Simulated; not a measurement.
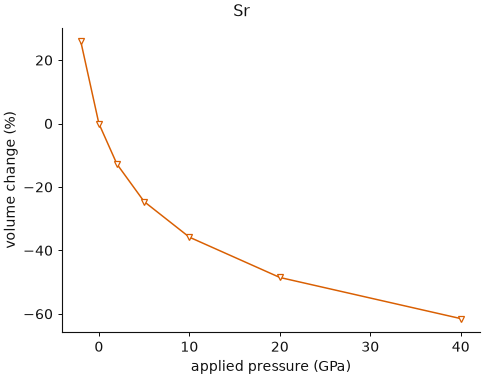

The plot gives the computed volume change against applied pressure for Sr, space group P6_3/mmc (No. 194).

Starting cell:
```cif
data_structure
_symmetry_space_group_name_H-M 'P 1'
_symmetry_Int_Tables_number 1
_cell_length_a 4.1945
_cell_length_b 4.1946
_cell_length_c 6.8785
_cell_angle_alpha 90.000
_cell_angle_beta 90.000
_cell_angle_gamma 120.000
_cell_volume 104.81
loop_
_atom_site_label
_atom_site_type_symbol
_atom_site_fract_x
_atom_site_fract_y
_atom_site_fract_z
_atom_site_occupancy
Sr1 Sr 0.33333 0.66667 0.25000 1
Sr2 Sr 0.66667 0.33333 0.75000 1
```

How it was computed, with an electronic-structure code: volume, enthalpy and cell of a crystal along a series of hydrostatic pressures at zero temperature, keeping its symmetry; changes are against the given cell; the k mesh follows the cell and the gap; plane waves with PAW datasets, Γ-centred k mesh; energies extrapolated to zero smearing. Level: PBEsol, no spin polarisation.

wave cutoff 420 eV; occupations Gaussian; k mesh at zero pressure 12×12×6; smearing width at zero pressure 0.1 eV.

From this curve and the settings, what does the calculation give for the change of a, change of c and enthalpy change at the same points?

The change of a falls from 7.92 % at applied pressure −2 GPa to −24.32 % at 40 GPa. The change of c falls from 8.08 % at applied pressure −2 GPa to −32.77 % at 40 GPa. The enthalpy change rises from −0.73 eV/atom at applied pressure −2 GPa to 7.29 eV/atom at 40 GPa.

```
applied pressure (GPa)  change of a (%)  change of c (%)  enthalpy change (eV/atom)
                    -2             7.92             8.08                      -0.73
                     0             0.00             0.00                       0.00
                     2            -4.53            -4.32                       0.61
                     5            -9.36            -8.21                       1.40
                    10           -14.05           -13.10                       2.54
                    20           -19.61           -20.33                       4.40
                    40           -24.32           -32.77                       7.29
```

Run times: 7 timed runs behind this (inputs of 2 atoms) took 26 to 40 s of wall time each (median 34 s), on one thread of Arm Neoverse V1. Of these: PBEsol cell relaxation, 36 s. Launch command: `dft run input.yaml --threads 1 --pin off --max-ram 2560MiB --backend cpu --events-out ev --progress --plain --runs-dir out`. The hosts were shared, and the program was a development build.
